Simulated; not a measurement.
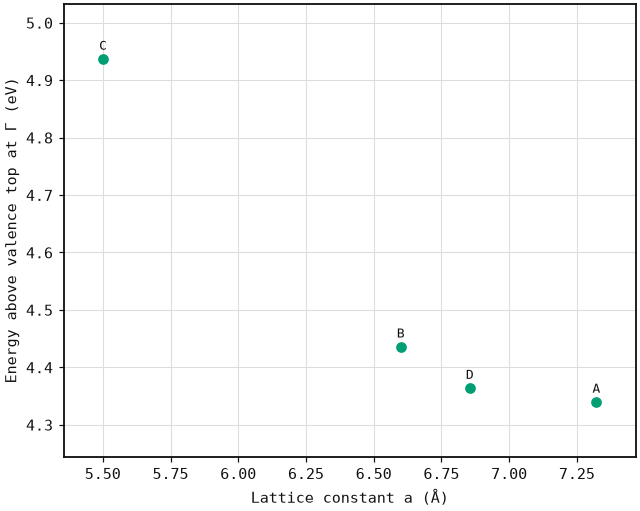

Lowest conduction level at Γ, counted from the valence-band top at Γ, for four rocksalt crystals against the lattice constant, each in its database cell. All by LAPW with PBE, without spin-orbit coupling, no moments; potentials: all-electron LAPW.

> Which letter is which compound? They are CsBr, KBr, LiBr and RbBr.

A is CsBr; B is KBr; C is LiBr; D is RbBr.

> How does the value at Γ change from Li to Cs?

LiBr 4.94, KBr 4.44, RbBr 4.36 and CsBr 4.34 eV: it falls by 0.60 eV overall, and KBr and RbBr and RbBr and CsBr lie too close to rank.

| compound | a (Å) | k mesh | Γ (eV) |
| --- | --- | --- | --- |
| LiBr | 5.501 | 8×8×8 | 4.94 |
| KBr | 6.600 | 7×7×7 | 4.44 |
| RbBr | 6.855 | 6×6×6 | 4.36 |
| CsBr | 7.322 | 6×6×6 | 4.34 |

LDA, GGA and most meta-GGA functionals understate gaps. Spin-orbit coupling is left out, which matters for Cs and Br. The usual form of CsBr is CsCl-type. The cells aren't all at rest for this functional, so they lie at different pressures.

Time and hardware: 4 timed runs behind this (inputs of 2 atoms) needed 3.3 to 7.9 s of wall time each, on one thread of various Arm Neoverse and Intel Xeon processors (where recorded). Some hosts were shared, so the times are rough. The program was a development build.
